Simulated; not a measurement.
# Ti3AlN: tests of the settings

This session on Ti3AlN sets out to see how the mixing step moves the results, then sweep the length of the Broyden history.

Program: an electronic-structure code. Level of theory: DFT PBE, scalar-relativistic, plane waves, PAW. These are calculated values, not measurements.

1 further run of the same task is left out (set aside as unsound or not needed).

### Step 1. The system as given

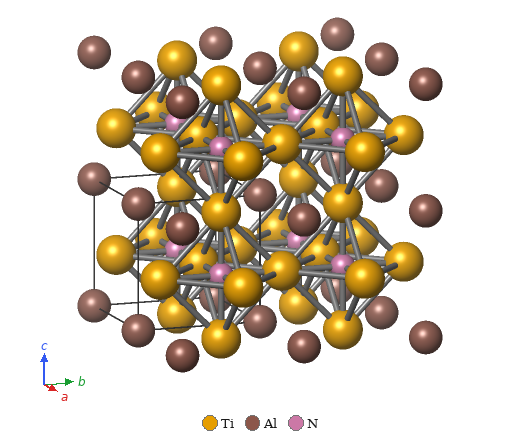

Start, viewed slightly off an axis; titanium amber, aluminium brown, nitrogen pink. 2×2×2 cells are drawn. Atoms on the faces are drawn again on the opposite ones.

As a file:

```cif
data_structure
_symmetry_space_group_name_H-M 'P 1'
_symmetry_Int_Tables_number 1
_cell_length_a 4.1170
_cell_length_b 4.1170
_cell_length_c 4.1170
_cell_angle_alpha 90.000
_cell_angle_beta 90.000
_cell_angle_gamma 90.000
_cell_volume 69.78
loop_
_atom_site_label
_atom_site_type_symbol
_atom_site_fract_x
_atom_site_fract_y
_atom_site_fract_z
_atom_site_occupancy
Ti1 Ti 0.50000 0.00000 0.50000 1
Ti2 Ti 0.50000 0.50000 0.00000 1
Ti3 Ti 0.00000 0.50000 0.50000 1
Al1 Al 0.00000 0.00000 0.00000 1
N1 N 0.50000 0.50000 0.50000 1
```

The structure comes from the Materials Project (structure only); it is used as listed.

### Step 2. The base run, which the others are set against

File input.yaml:

```yaml
crystal:
  lattice:
    - [4.1170085867, 0.0, 0.0]
    - [0.0, 4.1170085867, 0.0]
    - [0.0, 0.0, 4.1170085867]
  atoms:
    - { symbol: Ti, position: [0.5, 0.0, 0.5] }
    - { symbol: Ti, position: [0.5, 0.5, 0.0] }
    - { symbol: Ti, position: [0.0, 0.5, 0.5] }
    - { symbol: Al, position: [0.0, 0.0, 0.0] }
    - { symbol: "N", position: [0.5, 0.5, 0.5] }
basis:
  ecutwfc: 420
kpoints:
  mp_grid: { grid: [10, 10, 10] }
hamiltonian:
  xc: pbe
scf:
  occupations: { method: gaussian, width: 0.1 }
output:
  forces: true
  stress: true
  eigenvalues: true
  populations: true
  write_density: true
  write_potential: true
  elf: true
  volumetric_format: npy
```

It was run beforehand and gave: -1685.0493 eV/atom at zero smearing, pressure 1.16 GPa, largest force 0.000 eV/Å, no gap on the mesh, in 7 SCF cycles and 11 s.

### Step 3. Mixing step: 0.02

input.yaml: that of step 2 with these lines changed.

```diff
@@ -19,2 +19,6 @@
   occupations: { method: gaussian, width: 0.1 }
+  mixing: { beta: 0.02 }
+  max_iter: 120
+  lower_state_search: "off"
+  initial_density: { chi_scale: 0, normalization: atom }
 output:
@@ -23,6 +27 @@
   eigenvalues: true
-  populations: true
-  write_density: true
-  write_potential: true
-  elf: true
-  volumetric_format: npy
```

The run is started by

```bash
$ dft run input.yaml --threads 1 --pin off --max-ram 2560MiB --backend cpu --events-out ev --progress --plain --runs-dir out
```

What it wrote, cut to the lines that bear on the results:

```text
Warning: RAYON_NUM_THREADS=1 ignored (pool sized by the plan → 1); use --threads N
[...]
Pseudopotentials: kind: paw
Pseudopotential: Ti, paw, valence charge 12, recommended cutoff 420 eV (normal), Ti.paw
Pseudopotential: Al, paw, valence charge 3, recommended cutoff 420 eV (normal), Al.paw
Pseudopotential: N, paw, valence charge 5, recommended cutoff 420 eV (normal), N.paw
Functional definition: PBE
[...]
Crystal: 5 atoms, lattice volume = 69.782 Å³
Basis set: ecut = 420 eV, 1357 PW (Γ), exchange–correlation on 60×60×60 points (8 copies of the dense FFT grid, shifted against one another)
Bands: 27, of which v1, the nominal top of the filled ones, is band 22 counted from 1 (21 counted from 0)
Symmetry: 48 space group operations
Space group: Pm-3m (ITA 221), of the structure as read, at distance tolerance 4.1e-5 Å
k-points: 56 of 1000
[...]
SCF iter   1: F=—  HF=-8428.483847 eV  |F-HF|=—  |Δ(HF+E_count)|=         —  Δρ=1.12e-1  dr2=1.24e1  ethr=3.10e-3  ⟨swp⟩=5.0  Hψ=6463  notcnv=0
[...]
SCF iter   9: F=-8425.256543 eV  HF=-8425.256543 eV  |F-HF|=1.94e-8  |Δ(HF+E_count)|=   2.12e-7  Δρ=9.01e-6  dr2=4.64e-8  ethr=2.27e-10  ⟨swp⟩=4.5  Hψ=6437  notcnv=0
[...]
SCF converged after 9 iterations
Free energy (F): -8425.256543 eV
[...]
E sigma→0 (E₀):  -8425.246435 eV
Entropy (-TS):   -0.020217 eV (-4.043 meV/atom)
Fermi energy:    13.218936 eV
[...]
--- Forces (eV/Å), atoms counted from 1 ---
  atom   1  Ti     0.00000000    -0.00000000     0.00000000
  atom   2  Ti     0.00000000    -0.00000000     0.00000000
  atom   3  Ti     0.00000000    -0.00000000    -0.00000000
  atom   4  Al    -0.00000000     0.00000000     0.00000000
  atom   5  N      0.00000000    -0.00000000    -0.00000000
[...]
--- Stress (GPa, compression-positive) ---
        1.162494      -0.000000       0.000000
       -0.000000       1.162494       0.000000
        0.000000      -0.000000       1.162494
  P = ⅓ Tr σ = 1.1625 GPa (11.625 kbar)
--- Band table (eV; the first three rows and the last of 56) ---
  k-point 0: bands = ["-43.8540", "-43.7219", "-43.7219", "-20.3449", "-20.3449", "-20.3449", "-20.0267", "-20.0267", "-20.0267", "-19.8653", "-19.8653", "-19.8653", "-3.0465", "5.6789", "9.3946", "9.3946", "9.3946", "11.1232", "11.1232", "11.4117", "11.4117", "11.4117", "14.4428", [...]
[...]
```

It took 8.2 s on 1 thread of Intel Xeon Platinum 8488C (Sapphire Rapids), shared host; peak memory 0.4 GiB.

Read-out: -1685.0493 eV/atom at zero smearing, pressure 1.16 GPa and no gap on the mesh.

### Step 4. Mixing step set to 0.05

input.yaml: that of step 3 with these lines changed.

```diff
@@ -19,3 +19,3 @@
   occupations: { method: gaussian, width: 0.1 }
-  mixing: { beta: 0.02 }
+  mixing: { beta: 0.05 }
   max_iter: 120
```

The run is started by

```bash
$ dft run input.yaml --threads 1 --pin off --max-ram 2560MiB --backend cpu --events-out ev --progress --plain --runs-dir out
```

What it wrote, cut to the lines that bear on the results:

```text
Warning: RAYON_NUM_THREADS=1 ignored (pool sized by the plan → 1); use --threads N
[...]
[... 5 set-up lines as earlier in the session ...]
[...]
Crystal: 5 atoms, lattice volume = 69.782 Å³
Basis set: ecut = 420 eV, 1357 PW (Γ), exchange–correlation on 60×60×60 points (8 copies of the dense FFT grid, shifted against one another)
Bands: 27, of which v1, the nominal top of the filled ones, is band 22 counted from 1 (21 counted from 0)
[... 2 set-up lines as earlier in the session ...]
k-points: 56 of 1000
[...]
SCF iter   1: F=—  HF=-8428.483847 eV  |F-HF|=—  |Δ(HF+E_count)|=         —  Δρ=1.12e-1  dr2=1.24e1  ethr=3.10e-3  ⟨swp⟩=5.0  Hψ=6463  notcnv=0
[...]
SCF iter   9: F=-8425.256543 eV  HF=-8425.256543 eV  |F-HF|=1.24e-8  |Δ(HF+E_count)|=   1.82e-7  Δρ=8.83e-6  dr2=4.09e-8  ethr=2.27e-10  ⟨swp⟩=4.2  Hψ=6489  notcnv=0
[...]
SCF converged after 9 iterations
Free energy (F): -8425.256543 eV
[...]
E sigma→0 (E₀):  -8425.246435 eV
Entropy (-TS):   -0.020217 eV (-4.043 meV/atom)
Fermi energy:    13.218947 eV
[...]
--- Forces (eV/Å), atoms counted from 1 ---
  atom   1  Ti     0.00000000    -0.00000000     0.00000000
  atom   2  Ti     0.00000000    -0.00000000    -0.00000000
  atom   3  Ti     0.00000000    -0.00000000     0.00000000
  atom   4  Al    -0.00000000     0.00000000    -0.00000000
  atom   5  N      0.00000000    -0.00000000    -0.00000000
[...]
--- Stress (GPa, compression-positive) ---
        1.162483       0.000000       0.000000
       -0.000000       1.162483      -0.000000
        0.000000      -0.000000       1.162483
  P = ⅓ Tr σ = 1.1625 GPa (11.625 kbar)
--- Band table (eV; the first three rows and the last of 56) ---
[... band rows left out ...]
[...]
```

Run time: 7 s. Hardware: 1 thread of Intel Xeon Platinum 8488C (Sapphire Rapids), shared host; peak memory 0.41 GiB.

Result: -1685.0493 eV/atom at zero smearing, pressure 1.16 GPa and no gap on the mesh.

### Step 5. Mixing step set to 0.2

input.yaml: that of step 4 with these lines changed.

```diff
@@ -19,3 +19,3 @@
   occupations: { method: gaussian, width: 0.1 }
-  mixing: { beta: 0.05 }
+  mixing: { beta: 0.2 }
   max_iter: 120
```

The run is started by

```bash
$ dft run input.yaml --threads 1 --pin off --max-ram 2560MiB --backend cpu --events-out ev --progress --plain --runs-dir out
```

What it wrote, cut to the lines that bear on the results:

```text
Warning: RAYON_NUM_THREADS=1 ignored (pool sized by the plan → 1); use --threads N
[...]
[... 5 set-up lines as earlier in the session ...]
[...]
Crystal: 5 atoms, lattice volume = 69.782 Å³
Basis set: ecut = 420 eV, 1357 PW (Γ), exchange–correlation on 60×60×60 points (8 copies of the dense FFT grid, shifted against one another)
Bands: 27, of which v1, the nominal top of the filled ones, is band 22 counted from 1 (21 counted from 0)
[... 2 set-up lines as earlier in the session ...]
k-points: 56 of 1000
[...]
SCF iter   1: F=—  HF=-8428.483847 eV  |F-HF|=—  |Δ(HF+E_count)|=         —  Δρ=1.12e-1  dr2=1.24e1  ethr=3.10e-3  ⟨swp⟩=5.0  Hψ=6463  notcnv=0
[...]
SCF iter   9: F=-8425.256543 eV  HF=-8425.256543 eV  |F-HF|=9.86e-9  |Δ(HF+E_count)|=   9.59e-8  Δρ=4.40e-6  dr2=1.94e-8  ethr=2.27e-10  ⟨swp⟩=5.5  Hψ=6050  notcnv=0
[...]
SCF converged after 9 iterations
Free energy (F): -8425.256543 eV
[...]
E sigma→0 (E₀):  -8425.246436 eV
Entropy (-TS):   -0.020216 eV (-4.043 meV/atom)
Fermi energy:    13.218976 eV
[...]
--- Forces (eV/Å), atoms counted from 1 ---
  atom   1  Ti     0.00000000    -0.00000000    -0.00000000
  atom   2  Ti     0.00000000     0.00000000     0.00000000
  atom   3  Ti     0.00000000     0.00000000    -0.00000000
  atom   4  Al    -0.00000000    -0.00000000    -0.00000000
  atom   5  N      0.00000000    -0.00000000    -0.00000000
[...]
--- Stress (GPa, compression-positive) ---
        1.162496      -0.000000       0.000000
        0.000000       1.162496       0.000000
        0.000000       0.000000       1.162496
  P = ⅓ Tr σ = 1.1625 GPa (11.625 kbar)
--- Band table (eV; the first three rows and the last of 56) ---
[... band rows left out ...]
[...]
```

It took 6.3 s on 1 thread of Intel Xeon Platinum 8488C (Sapphire Rapids), shared host; peak memory 0.41 GiB.

This run gives -1685.0493 eV/atom at zero smearing, pressure 1.16 GPa and no gap on the mesh.

### Step 6. Mixing step: 0.4

input.yaml: that of step 5 with these lines changed.

```diff
@@ -19,3 +19,3 @@
   occupations: { method: gaussian, width: 0.1 }
-  mixing: { beta: 0.2 }
+  mixing: { beta: 0.4 }
   max_iter: 120
```

The run is started by

```bash
$ dft run input.yaml --threads 1 --pin off --max-ram 2560MiB --backend cpu --events-out ev --progress --plain --runs-dir out
```

What it wrote, cut to the lines that bear on the results:

```text
Warning: RAYON_NUM_THREADS=1 ignored (pool sized by the plan → 1); use --threads N
[...]
[... 5 set-up lines as earlier in the session ...]
[...]
Crystal: 5 atoms, lattice volume = 69.782 Å³
Basis set: ecut = 420 eV, 1357 PW (Γ), exchange–correlation on 60×60×60 points (8 copies of the dense FFT grid, shifted against one another)
Bands: 27, of which v1, the nominal top of the filled ones, is band 22 counted from 1 (21 counted from 0)
[... 2 set-up lines as earlier in the session ...]
k-points: 56 of 1000
[...]
SCF iter   1: F=—  HF=-8428.483847 eV  |F-HF|=—  |Δ(HF+E_count)|=         —  Δρ=1.12e-1  dr2=1.24e1  ethr=3.10e-3  ⟨swp⟩=5.0  Hψ=6463  notcnv=0
[...]
SCF iter   9: F=-8425.256543 eV  HF=-8425.256543 eV  |F-HF|=3.21e-8  |Δ(HF+E_count)|=   4.18e-8  Δρ=6.30e-6  dr2=3.81e-8  ethr=2.27e-10  ⟨swp⟩=5.8  Hψ=6304  notcnv=0
[...]
SCF converged after 9 iterations
Free energy (F): -8425.256543 eV
[...]
E sigma→0 (E₀):  -8425.246436 eV
Entropy (-TS):   -0.020215 eV (-4.043 meV/atom)
Fermi energy:    13.219015 eV
[...]
--- Forces (eV/Å), atoms counted from 1 ---
  atom   1  Ti    -0.00000000    -0.00000000     0.00000000
  atom   2  Ti    -0.00000000    -0.00000000    -0.00000000
  atom   3  Ti     0.00000000     0.00000000     0.00000000
  atom   4  Al    -0.00000000     0.00000000     0.00000000
  atom   5  N      0.00000000     0.00000000     0.00000000
[...]
--- Stress (GPa, compression-positive) ---
        1.162401       0.000000       0.000000
        0.000000       1.162401       0.000000
        0.000000       0.000000       1.162401
  P = ⅓ Tr σ = 1.1624 GPa (11.624 kbar)
--- Band table (eV; the first three rows and the last of 56) ---
[... band rows left out ...]
[...]
```

Wall time 7.5 s (1 thread of Intel Xeon Platinum 8488C (Sapphire Rapids), shared host); peak memory 0.41 GiB.

This run gives -1685.0493 eV/atom at zero smearing, pressure 1.16 GPa and no gap on the mesh.

### Step 7. Mixing step: 1

input.yaml: that of step 6 with these lines changed.

```diff
@@ -19,3 +19,3 @@
   occupations: { method: gaussian, width: 0.1 }
-  mixing: { beta: 0.4 }
+  mixing: { beta: 1.0 }
   max_iter: 120
```

The run is started by

```bash
$ dft run input.yaml --threads 1 --pin off --max-ram 2560MiB --backend cpu --events-out ev --progress --plain --runs-dir out
```

What it wrote, cut to the lines that bear on the results:

```text
Warning: RAYON_NUM_THREADS=1 ignored (pool sized by the plan → 1); use --threads N
[...]
[... 5 set-up lines as earlier in the session ...]
[...]
Crystal: 5 atoms, lattice volume = 69.782 Å³
Basis set: ecut = 420 eV, 1357 PW (Γ), exchange–correlation on 60×60×60 points (8 copies of the dense FFT grid, shifted against one another)
Bands: 27, of which v1, the nominal top of the filled ones, is band 22 counted from 1 (21 counted from 0)
[... 2 set-up lines as earlier in the session ...]
k-points: 56 of 1000
[...]
SCF iter   1: F=—  HF=-8428.483847 eV  |F-HF|=—  |Δ(HF+E_count)|=         —  Δρ=1.12e-1  dr2=1.24e1  ethr=3.10e-3  ⟨swp⟩=5.0  Hψ=6463  notcnv=0
[...]
SCF iter  10: F=-8425.256543 eV  HF=-8425.256543 eV  |F-HF|=4.29e-10  |Δ(HF+E_count)|=   4.26e-8  Δρ=1.28e-6  dr2=1.15e-9  ethr=2.27e-10  ⟨swp⟩=4.3  Hψ=4931  notcnv=0
[...]
SCF converged after 10 iterations
Free energy (F): -8425.256543 eV
[...]
E sigma→0 (E₀):  -8425.246436 eV
Entropy (-TS):   -0.020216 eV (-4.043 meV/atom)
Fermi energy:    13.218989 eV
[...]
--- Forces (eV/Å), atoms counted from 1 ---
  atom   1  Ti    -0.00000000    -0.00000000    -0.00000000
  atom   2  Ti     0.00000000    -0.00000000     0.00000000
  atom   3  Ti     0.00000000    -0.00000000    -0.00000000
  atom   4  Al    -0.00000000     0.00000000     0.00000000
  atom   5  N      0.00000000     0.00000000     0.00000000
[...]
--- Stress (GPa, compression-positive) ---
        1.162645       0.000000      -0.000000
       -0.000000       1.162645      -0.000000
        0.000000       0.000000       1.162645
  P = ⅓ Tr σ = 1.1626 GPa (11.626 kbar)
--- Band table (eV; the first three rows and the last of 56) ---
[... band rows left out ...]
[...]
```

Wall time 8.1 s (1 thread of Intel Xeon Platinum 8488C (Sapphire Rapids), shared host); peak memory 0.41 GiB.

This run gives -1685.0493 eV/atom at zero smearing, pressure 1.16 GPa and no gap on the mesh.

(Part 1 of 2 ends here.)
